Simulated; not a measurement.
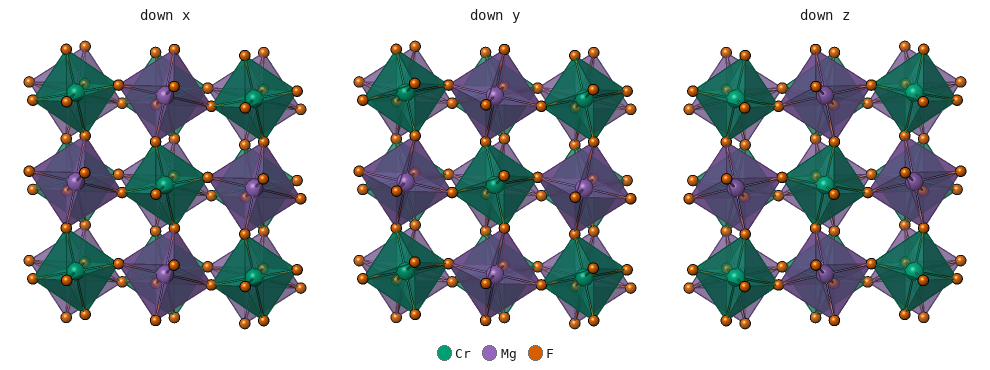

Blocks of 3 × 3 × 3 octahedra, seen down the three pseudocubic axes x, y and z (centre-to-centre directions).

MgCrF6: the geometry relaxed with DFT, PAW plane waves, r2scan+U.

**Which atoms centre the octahedra, which link them, and which fill the cavities?**

Cr and Mg at the centres, F at the shared corners, nothing in the cavities: a perovskite-type framework of corner-sharing octahedra with the large cavities empty (ReO3 type).

**Which views show in-phase and which out-of-phase tilting?**

About x: out of phase, 11.4°; about y: out of phase, 11.4°; about z: out of phase, 11.4°. Glazer symbol a⁻a⁻a⁻ (angles are the components of the best-fitting rigid rotation, averaged over the octahedra).

**What are the Cr–F–Mg angles?**

Cr–F–Mg angles along x: 147.9°; along y: 147.9°; along z: 147.9°.

**How are Cr and Mg ordered over the octahedra?**

Cr and Mg are ordered in the rock-salt pattern: every octahedron is linked to six of the other kind.

**Which space group does the whole structure have?**

R-3 (No. 148).

The run behind this (8 atoms in its input) took 53 s on 2 threads of Intel Xeon 6975P-C (Granite Rapids). Launch command: `dft run input.yaml --threads 2 --pin off --max-ram 4096MiB --backend cpu --events-out ev --progress --plain --runs-dir out`. The host was shared, so the time is rough. The program was a development build.
